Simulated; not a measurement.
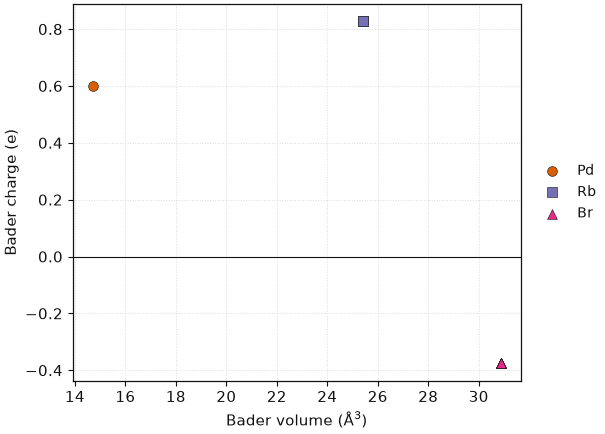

Bader charges of the atoms (positive: electrons lost), against the volumes of their basins.

Calculation on Rb₂PdBr₆, space group Fm-3m (No. 225), 9 atoms in the cell, a database entry, rescaled.

DFT with PBE, PAW plane waves, no spin polarisation, 5×5×5 k mesh.

Which way does charge flow, and how much?

Answer. The Bader charges are Rb +0.83 e, Pd +0.60 e and Br −0.38 e. Summed over the cell, Rb gives up most (1.7 e) and Br takes most (2.3 e).

Which atoms take the most room?

Answer. Br has the largest basins, 30.9 Å³ on average, and Pd the smallest, 14.7 Å³.

Time and hardware: the run behind this (9 atoms in its input) took 80 s (wall time) on one thread (processor not recorded). The program was a development build.
